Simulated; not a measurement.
**What a change does: single-point calculation on In**

System: In (1 atom in the cell).
Method of the first run: DFT PBEsol, scalar-relativistic, plane waves, PAW, no spin polarisation.

The structure derives from an entry of the Crystallography Open Database. Text and figures count atoms from 1; the logs count them from 0 in places.

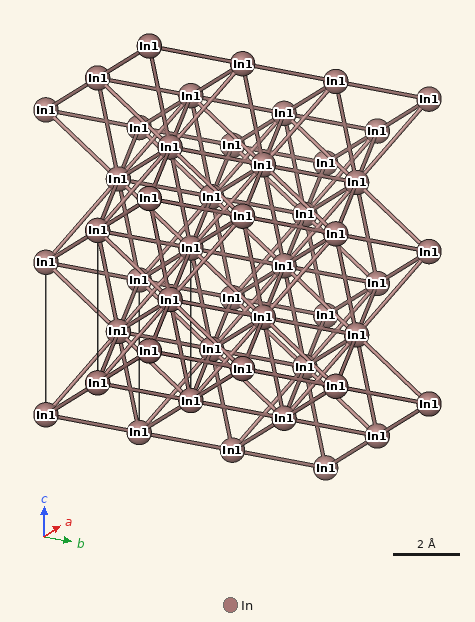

Fig. 1: The input geometry (ball-and-stick view of the cell 2 times as large as that of the calculation, set on its symmetry axes, repeated 2 × 3 × 2, seen at an oblique angle; atoms are numbered from 1 in the order of the input). An atom can appear more than once, as a periodic image. Near neighbours in the periodic cell (some may lie outside the picture): In has 12 In at 3.25 to 3.38 Å.

### Input, the first run
```yaml
crystal:
  lattice:
    - [-1.62547, 1.62547, 2.4737]
    - [1.62547, -1.62547, 2.4737]
    - [1.62547, 1.62547, -2.4737]
  atoms:
    - { symbol: In, position: [0.0, 0.0, 0.0] }
basis:
  ecutwfc: 420
kpoints:
  mp_grid: { grid: [18, 18, 18] }
hamiltonian:
  xc: pbesol
scf:
  occupations: { method: gaussian, width: 0.1 }
output:
  forces: true
  stress: true
  eigenvalues: true
  populations: true
```

Launched with:
```bash
dft run input.yaml --threads 1 --pin off --max-ram 2560MiB --backend cpu --events-out ev --progress --plain --runs-dir out
```

Hardware: 1 thread of Arm Neoverse V1, 24 GiB of memory available, shared host.

### Output, shortened to warnings, some set-up lines, iterations and results (the first run)
```
Basis set: ecut = 420 eV, 533 PW (Γ), exchange–correlation on 48×48×48 points (8 copies of the dense FFT grid, shifted against one another)
Symmetry: 16 space group operations
k-points: 480 of 5832
Initial density: superposition of atomic densities (neutral atoms: chi_scale 0, normalization atom), corrected by the library's trained network
[...]
SCF iter   1: F=—  HF=-5525.408085 eV  |F-HF|=—  |Δ(HF+E_count)|=         —  Δρ=3.07e-3  dr2=2.42e-3  ethr=1.77e-3  ⟨swp⟩=4.9  Hψ=31077  notcnv=0
SCF iter   2: F=—  HF=-5525.406415 eV  |F-HF|=—  |Δ(HF+E_count)|=   1.67e-3  Δρ=1.24e-3  dr2=5.14e-4  ethr=1.86e-5  ⟨swp⟩=1.8  Hψ=10967  notcnv=0
SCF iter   3: F=—  HF=-5525.406206 eV  |F-HF|=—  |Δ(HF+E_count)|=   2.09e-4  Δρ=3.64e-4  dr2=1.70e-5  ethr=3.95e-6  ⟨swp⟩=2.0  Hψ=8112  notcnv=0  defer=5
SCF iter   4: F=—  HF=-5525.406201 eV  |F-HF|=—  |Δ(HF+E_count)|=   5.08e-6  Δρ=7.87e-5  dr2=1.39e-6  ethr=1.31e-7  ⟨swp⟩=2.0  Hψ=7892  notcnv=0  defer=3
SCF iter   5: F=-5525.406201 eV  HF=-5525.406201 eV  |F-HF|=4.34e-9  |Δ(HF+E_count)|=   6.86e-7  Δρ=5.23e-6  dr2=1.02e-8  ethr=1.07e-8  ⟨swp⟩=2.0  Hψ=7920  notcnv=0  defer=4
SCF iter   6: F=-5525.406201 eV  HF=-5525.406201 eV  |F-HF|=1.18e-11  |Δ(HF+E_count)|=  7.18e-10  Δρ=1.09e-6  dr2=1.63e-10  ethr=7.87e-11  ⟨swp⟩=4.1  Hψ=23003  notcnv=0
SCF 1 converged in 6 iterations: F = -5525.406201 eV  dr2 = 1.63e-10
SCF converged after 6 iterations
Free energy (F): -5525.406201 eV
Harris-Foulkes:  -5525.406201 eV  (|F-HF|=1.18e-11)
Internal energy: -5525.403566 eV  (E = F + TS)
E sigma→0 (E₀):  -5525.404883 eV
Entropy (-TS):   -0.002635 eV (-2.635 meV/atom)
Fermi energy:    10.082739 eV
--- Per-component energies (eV) ---
  E_band       = -24.724835
  E_kinetic    = 241.592215
  E_local      = -1075.670156  (includes V_loc(G=0)·N_el)
  E_nonlocal   = 367.366619
  E_hartree    = 420.478960
  E_xc         = -214.107106
  E_vxc        = -100.483222  (∫ρ·V_xc dr)
  E_paw        = -4081.332878  (= ΣΔE_a)
  E_vpaw       = -298.488065  (= ΣTr[D̂ρ^β])
  E_aug_tail   = 0.000025  (compensation charges beyond the density's cutoff)
  E_ewald      = -1183.967147
  E_core_change = 0.235902  (= ΣΔE_core)
  E_smearing   = -0.002635  (= −TS)
  E_closure    = 0.000000  (closes the sum)
  Σ components = -5525.406201   (vs F -5525.406201, Δ=0.00e0)
--- Forces (eV/Å), atoms counted from 1 ---
  atom   1  In     0.00000000     0.00000000     0.00000000
  max |Σ_I F_I| component: 1.97e-31 eV/Å
--- Stress (GPa, compression-positive) ---
       -1.013806      -0.000000      -0.000000
       -0.000000      -1.013806       0.000000
       -0.000000       0.000000      -0.853928
  P = ⅓ Tr σ = -0.9605 GPa (-9.605 kbar)
--- Löwdin populations: 1 site ---
  site symbol       q [e]
     0     In     12.9810
  spilling = 0.001464 (of n_electrons = 13.000000)
```

The second run used a changed input.

### The two runs side by side

| quantity | the first run | the second run |
| --- | --- | --- |
| outcome | converged | converged |
| free energy per atom (eV) | −5525.4062 | −5525.4008 |
| energy per atom, smearing taken to zero (eV) | −5525.4049 | −5525.3998 |
| gap on the mesh (eV) | 0.00 | 0.00 |
| pressure (GPa) | −0.96 | −1.12 |
| largest force (eV/Å) | 0.000 | 0.000 |
| SCF iterations | 6 | 6 |
| irreducible k-points | 480 | 59 |
| plane waves at Γ | 533 | 533 |
| wall time (shared host) | 9.8 s | 1.2 s |

Which change of the input explains these differences?

The change (lines with − go, lines with + come):
```diff
-  mp_grid: { grid: [18, 18, 18] }
+  mp_grid: { grid: [8, 8, 8] }
-  populations: true
```

The free energy of the second run is 5.4 meV per atom higher, which measures how much it depends on this numerical setting. The pressure goes from −0.96 to −1.12 GPa. The number of SCF iterations is the same. The irreducible k-points go from 480 to 59.

### Output, shortened to warnings, some set-up lines, iterations and results (the second run)
```
Basis set: ecut = 420 eV, 533 PW (Γ), exchange–correlation on 48×48×48 points (8 copies of the dense FFT grid, shifted against one another)
Symmetry: 16 space group operations
k-points: 59 of 512
Initial density: superposition of atomic densities (neutral atoms: chi_scale 0, normalization atom), corrected by the library's trained network
[...]
SCF iter   1: F=—  HF=-5525.402796 eV  |F-HF|=—  |Δ(HF+E_count)|=         —  Δρ=3.09e-3  dr2=2.62e-3  ethr=1.77e-3  ⟨swp⟩=4.9  Hψ=3820  notcnv=0
SCF iter   2: F=—  HF=-5525.401030 eV  |F-HF|=—  |Δ(HF+E_count)|=   1.77e-3  Δρ=1.27e-3  dr2=5.82e-4  ethr=2.02e-5  ⟨swp⟩=1.8  Hψ=1337  notcnv=0
SCF iter   3: F=—  HF=-5525.400807 eV  |F-HF|=—  |Δ(HF+E_count)|=   2.23e-4  Δρ=3.84e-4  dr2=2.01e-5  ethr=4.48e-6  ⟨swp⟩=2.0  Hψ=982  notcnv=0
SCF iter   4: F=—  HF=-5525.400804 eV  |F-HF|=—  |Δ(HF+E_count)|=   3.04e-6  Δρ=7.90e-5  dr2=1.41e-6  ethr=1.55e-7  ⟨swp⟩=2.0  Hψ=941  notcnv=0
SCF iter   5: F=-5525.400803 eV  HF=-5525.400803 eV  |F-HF|=4.39e-9  |Δ(HF+E_count)|=   7.15e-7  Δρ=5.28e-6  dr2=9.19e-9  ethr=1.08e-8  ⟨swp⟩=2.0  Hψ=990  notcnv=0
SCF iter   6: F=-5525.400803 eV  HF=-5525.400803 eV  |F-HF|=6.09e-11  |Δ(HF+E_count)|=  7.82e-11  Δρ=1.16e-6  dr2=1.83e-10  ethr=7.07e-11  ⟨swp⟩=3.9  Hψ=2733  notcnv=0
SCF 1 converged in 6 iterations: F = -5525.400803 eV  dr2 = 1.83e-10
SCF converged after 6 iterations
Free energy (F): -5525.400803 eV
Harris-Foulkes:  -5525.400803 eV  (|F-HF|=6.09e-11)
Internal energy: -5525.398836 eV  (E = F + TS)
E sigma→0 (E₀):  -5525.399819 eV
Entropy (-TS):   -0.001967 eV (-1.967 meV/atom)
Fermi energy:    10.151678 eV
--- Per-component energies (eV) ---
  E_band       = -24.777402
  E_kinetic    = 241.588224
  E_local      = -1075.622050  (includes V_loc(G=0)·N_el)
  E_nonlocal   = 367.379496
  E_hartree    = 420.448229
  E_xc         = -214.077775
  E_vxc        = -100.449578  (∫ρ·V_xc dr)
  E_paw        = -4081.383740  (= ΣΔE_a)
  E_vpaw       = -298.569672  (= ΣTr[D̂ρ^β])
  E_aug_tail   = 0.000025  (compensation charges beyond the density's cutoff)
  E_ewald      = -1183.967147
  E_core_change = 0.235902  (= ΣΔE_core)
  E_smearing   = -0.001967  (= −TS)
  E_closure    = 0.000000  (closes the sum)
  Σ components = -5525.400803   (vs F -5525.400803, Δ=0.00e0)
--- Forces (eV/Å), atoms counted from 1 ---
  atom   1  In    -0.00000000     0.00000000     0.00000000
  max |Σ_I F_I| component: 2.77e-32 eV/Å
--- Stress (GPa, compression-positive) ---
       -2.499975      -0.000000      -0.000000
       -0.000000      -2.499975       0.000000
       -0.000000       0.000000       1.644502
  P = ⅓ Tr σ = -1.1185 GPa (-11.185 kbar)
```
